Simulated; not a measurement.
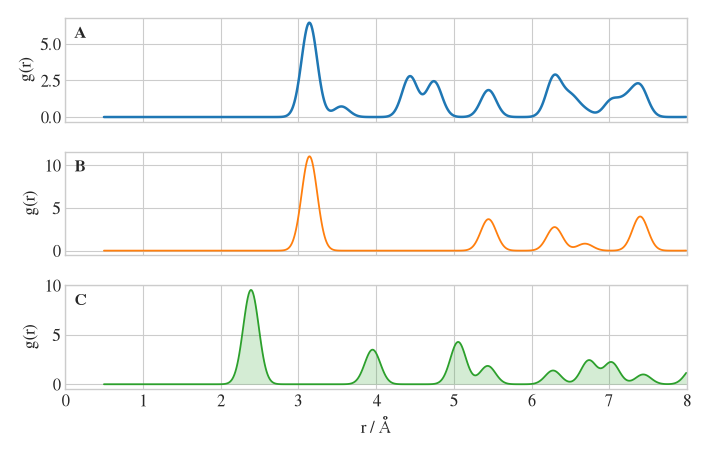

Partial pair correlation functions g(r) computed from the static structure of MoS2, each distance broadened by a Gaussian of σ = 0.10 Å. Structure used: the geometry relaxed with DFT PBE+D3(BJ), scalar-relativistic, plane waves, PAW.

Space group P-6m2 (No. 187). a = 3.149 Å, b = 3.149 Å, c = 6.693 Å, α = 90.00°, β = 90.00°, γ = 120.00°
| atom | site | symmetry | x | y | z |
| --- | --- | --- | --- | --- | --- |
| Mo | 1a | -6m2 | 0.0000 | 0.0000 | 0.0000 |
| S | 2h | 3m. | 0.3333 | 0.6667 | 0.2342 |

> The panels are unlabelled. Name the pair for each.

panel A is S–S (first distance 3.14–3.15 Å); panel B is Mo–Mo (first distance 3.15 Å); panel C is Mo–S (first distance 2.40 Å).

> Give the first two coordination shells of each pair (distances closer than 0.12 Å counted as one shell; neighbours averaged over all atoms of the first element).

```
 pair  first shell (Å)  neighbours in it  second shell (Å)  neighbours in the second
  S–S        3.14–3.15         7 S per S              3.56                         1
Mo–Mo             3.15       6 Mo per Mo              5.45                         6
 Mo–S             2.40        6 S per Mo              3.96                         6
```

A run of the PBE+D3(BJ) cell relaxation behind this (3 atoms in its input) needed 30 s of wall time on 4 threads of AMD EPYC 9R45 (Zen 5), with a peak memory of 0.63 GiB. Launch command: `dft run input.yaml --threads 4 --pin off --max-ram 10240MiB --backend cpu --events-out ev --progress --plain --runs-dir out`. The host was shared, so the time is rough. The program was a development build.
